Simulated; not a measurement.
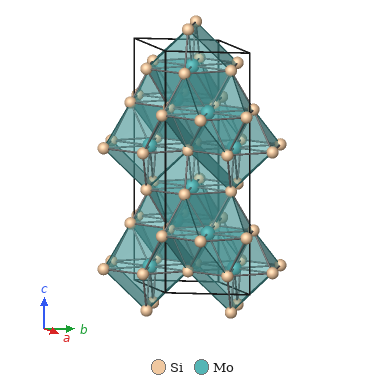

System: Si₂Mo, space group P6_222 (No. 180). The picture shows the cell.

The given structure:
```
CELL_PARAMETERS angstrom
-4.57444 0.00000 0.00000
-2.28722 -3.96158 0.00000
0.00000 0.00000 13.13311
ATOMIC_POSITIONS crystal
Si 0.67166 0.16417 0.25002
Si 0.67166 0.16417 0.75002
Si 0.83583 0.83583 0.91668
Si 0.83583 0.83583 0.41668
Si 0.83583 0.32834 0.08335
Si 0.83583 0.32834 0.58335
Si 0.32834 0.83583 0.25002
Si 0.32834 0.83583 0.75002
Si 0.16417 0.16417 0.91668
Si 0.16417 0.16417 0.41668
Si 0.16417 0.67166 0.08335
Si 0.16417 0.67166 0.58335
Mo 0.50000 0.00000 0.08335
Mo 0.50000 0.00000 0.58335
Mo 0.50000 0.50000 0.91668
Mo 0.50000 0.50000 0.41668
Mo 0.00000 0.50000 0.25002
Mo 0.00000 0.50000 0.75002
```

Computed with an electronic-structure code: rigid slide of a crystal across a plane by tilting cell vector c, one fault a cell, unrelaxed, by plane-wave density functional theory with PAW datasets, free energies less that of the undisturbed cell; scalar-relativistic. Level: PBEsol, no spin polarisation.

- wave cutoff: 420 eV
- k mesh: 10×10×3
- occupations: Gaussian
- smearing width: 0.15 eV
- k shift: (0, 0, 0) (mesh steps)
- start: relaxed
- height of the cut: 0 (fraction of cell vector c)
- slip vector: (0, 1) (multiples of cell vectors a and b)

The points at slip 0.6, 0.7, 0.8 and 0.9 follow from computed ones by symmetry.

Predict the fault energy, shear traction and gap on the k mesh against slip. The slip takes the values 0.0, 0.1, 0.2, 0.3, 0.4, 0.5, 0.6, 0.7, 0.8, 0.9.

The highest fault energy among the points, a lower bound to the barrier to rigid slip along this vector, is 3580 mJ/m² at slip 0.5; no local minimum, hence no metastable fault, shows among the points. The shear traction goes from 0.00 GPa at slip 0.0 to −24.44 GPa at 0.9, not monotonically, with a high of 26.87 GPa at 0.2 and a low of −26.87 GPa at 0.8. The gap on the k mesh is closed at 9 of the 10 points and is largest, 0.038 eV, at 0.0. The spacing at cut is 2.19 Å.

| slip (fraction of the slip vector) | fault energy (mJ/m²) | shear traction (GPa) | gap on the k mesh (eV) |
| --- | --- | --- | --- |
| 0.0 | 0.0 | 0.00 | 0.038 |
| 0.1 | 614.5 | 24.44 | 0.000 |
| 0.2 | 1862.5 | 26.87 | 0.000 |
| 0.3 | 2754.8 | 12.90 | 0.000 |
| 0.4 | 3325.4 | 10.91 | 0.000 |
| 0.5 | 3582.6 | 0.00 | 0.000 |
| 0.6 | 3325.4 | −10.91 | 0.000 |
| 0.7 | 2754.8 | −12.90 | 0.000 |
| 0.8 | 1862.5 | −26.87 | 0.000 |
| 0.9 | 614.5 | −24.44 | 0.000 |

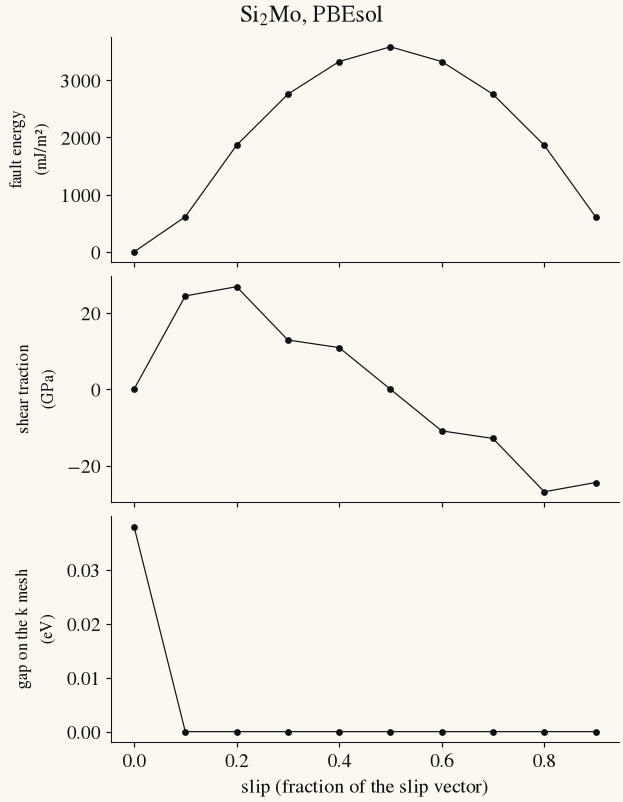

Limits of the calculation: odd k mesh can miss points on the zone edge.

Run times: 6 of the runs behind this (PBEsol single point; inputs of 18 atoms) took 39 to 85 s of wall time each (median 83 s), on 2 threads of Arm Neoverse V1. Launch command: `dft run input.yaml --threads 2 --pin off --max-ram 5120MiB --backend cpu --events-out ev --progress --plain --runs-dir out`. The hosts were shared with other jobs. The program was a development build.
